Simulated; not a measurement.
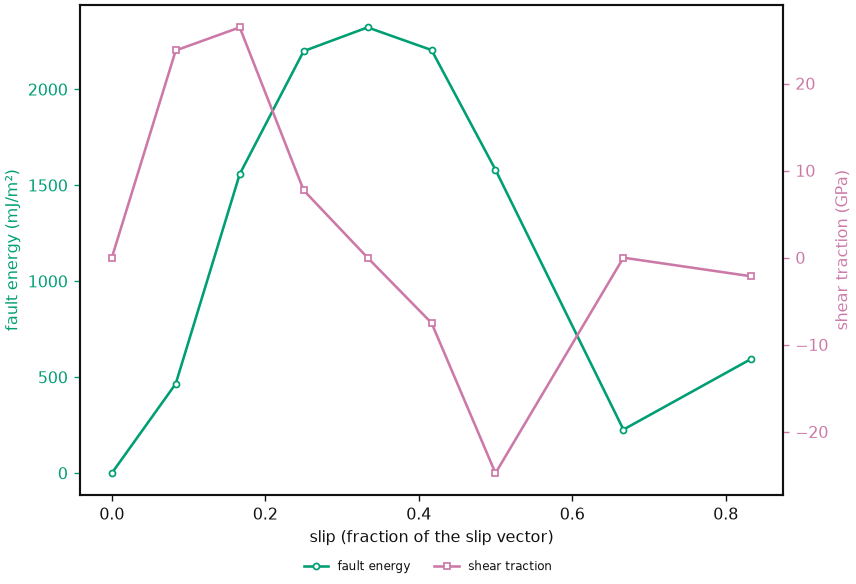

**Figure.** Fault energy and shear traction against slip for Rh, space group Fm-3m (No. 225).

The highest fault energy among the points, the barrier to rigid slip along this vector, is 2320 mJ/m² at slip 0.333; a local minimum of 227 mJ/m² at slip 0.667 marks a metastable stacking fault. The shear traction goes from 0.00 GPa at slip 0.0000 to −2.13 GPa at 0.8333, not monotonically, with a high of 26.46 GPa at 0.1667 and a low of −24.74 GPa at 0.5000. The spacing at cut is 2.18 Å.

Method: rigid slide of a crystal across a plane by tilting cell vector c, one fault a cell, unrelaxed, by plane-wave density functional theory with PAW datasets, free energies less that of the undisturbed cell; scalar-relativistic. Level: PBEsol, no spin polarisation.

- wave cutoff: 420 eV
- k mesh: 25×25×5
- occupations: Gaussian
- smearing width: 0.15 eV
- k shift: (0, 0, 0) (mesh steps)
- start: relaxed
- height of the cut: 0 (fraction of cell vector c)
- slip vector: (1, 1) (multiples of cell vectors a and b)

Structure:
```
CELL_PARAMETERS angstrom
1.89000 -1.89000 0.00000
1.89000 0.00000 -1.89000
7.55999 7.55999 7.55999
ATOMIC_POSITIONS crystal
Rh 0.66667 0.66667 0.08332
Rh 0.00000 0.00000 0.91665
Rh 0.33333 0.33333 0.24998
Rh 0.66667 0.66667 0.58332
Rh 0.00000 0.00000 0.41665
Rh 0.33333 0.33333 0.74998
```

Run times: 9 of the runs behind this (PBEsol single point; inputs of 6 atoms) took 20 to 54 s of wall time each (median 41 s), on 2 threads of Intel Xeon 6975P-C (Granite Rapids). Launch command: `dft run input.yaml --threads 2 --pin off --max-ram 5120MiB --backend cpu --events-out ev --progress --plain --runs-dir out`. The hosts were shared, and the program was a development build.
